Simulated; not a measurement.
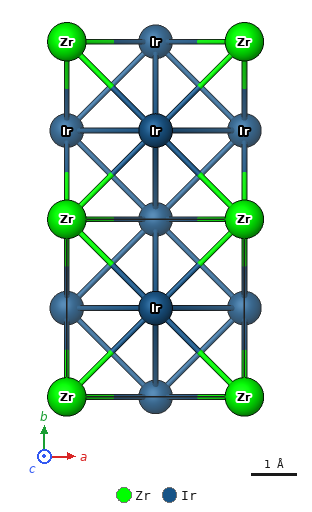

Solid ZrIr₃ (set up in Pm-3m), before the relaxation. A ball-and-stick model of the cell of the calculation, repeated 1 × 2 × 1 with one cell outlined, seen along the c axis.

Theory: DFT PBE, scalar-relativistic, plane waves, PAW.

The input:
```yaml
crystal:
  lattice:
    - [3.95968413, 0.0, 0.0]
    - [0.0, 3.95968413, 0.0]
    - [0.0, 0.0, 3.95968413]
  atoms:
    - { symbol: Zr, position: [0.0, 0.0, 0.0] }
    - { symbol: Ir, position: [0.5, 0.5, 0.0] }
    - { symbol: Ir, position: [0.5, 0.0, 0.5] }
    - { symbol: Ir, position: [0.0, 0.5, 0.5] }
basis:
  ecutwfc: 420
kpoints:
  mp_grid: { grid: [12, 12, 12] }
hamiltonian:
  xc: pbe
scf:
  occupations: { method: gaussian, width: 0.1 }
output:
  forces: true
  stress: true
  eigenvalues: true
relax:
  adjacent_minimum: "off"
  f_tol: 0.01
  max_steps: 80
  cell: { stress_tol: 0.05 }
```

Command:
```bash
dft run input.yaml --threads 1 --pin off --max-ram 2048MiB --backend cpu --events-out ev --progress --plain --runs-dir out
```

> Where does the relaxation end?

After 2 accepted moves (4 points after the start) the energy has fallen by 8.9 meV per cell of the calculation. All forces vanish by symmetry, so only the cell relaxes. Pressure: 3.57 GPa at the start and −0.01 GPa at the end. The line search rejected the trial step at point 1 of the run. At 1 point the geometry stayed and the basis and grid were re-selected for the new cell (energy shift of 0.4 meV per cell of the calculation at most each time). The atoms keep their places relative to the cell (all moves are under 0.005 Å). The volume changes by +1.3 %, with a = b = c 3.960 → 3.977 Å (+0.4 %). Near-neighbour distances that change, for instance: Ir2–Ir3 2.800 → 2.812 Å, Zr1–Ir2 2.800 → 2.812 Å. The space group stays Pm-3m (No. 221). The run took 29 s on 1 thread of Intel(R) Xeon(R) 6975P-C (Granite Rapids) (shared host), peak memory 0.51 GiB.
